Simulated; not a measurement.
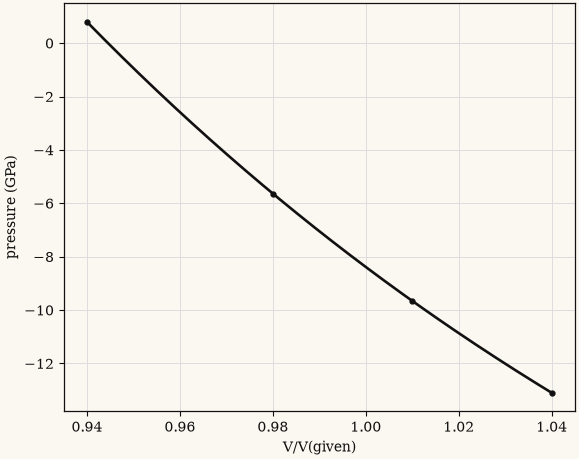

The figure shows the pressure against V/V(given).

How it was computed, with an electronic-structure code: periodic Kohn-Sham DFT of a crystal at fixed atoms, scaled to the stated factor times the given cell; pressure positive in compression, energy less spherical unpolarised free atoms. Level: LDA.

Question: For which of these solids was it computed?
A. BaSn₂, P-3m1 (No. 164), 34.6 Å³/atom
B. Cu₂Se, F-43m (No. 216), 16.6 Å³/atom
C. HfH₂, I4/mmm (No. 139), 8.8 Å³/atom

Answer: C, HfH₂: pressure from −13.1 GPa to 0.8 GPa. The others give: Cu₂Se, pressure from −12.354 GPa to −5.239 GPa; BaSn₂, pressure from −2.727 GPa to 1.124 GPa.

For BaSn₂, limits of the calculation: PAW files made with PBE; field gradient without spin-orbit coupling on heavy atoms; no gap: field gradients move with the k mesh; no spin-orbit coupling on heavy atoms; the atomic fractions, and in a volume scan the shape, are frozen while scaling, which makes layered, chain and framework solids too stiff.

For Cu₂Se, limits of the calculation: PAW files made with PBE; the volumes run don't bracket the minimum of the energy, so any equilibrium value is extrapolated.

For HfH₂, limits of the calculation: PAW files made with PBE; field gradient without spin-orbit coupling on heavy atoms; no gap: field gradients move with the k mesh; no spin-orbit coupling on heavy atoms; the atomic fractions, and in a volume scan the shape, are frozen while scaling, which makes layered, chain and framework solids too stiff.

Timing: 13 timed runs behind this (inputs of 3 atoms) took 5 to 37 s of wall time each (median 14 s), on one thread of Arm Neoverse V1 or Arm Neoverse V2. Launch command: `dft run input.yaml --threads 1 --pin off --max-ram 4096MiB --backend cpu --events-out ev --progress --plain --runs-dir out`. The hosts were shared, so the times are rough. The program was a development build.
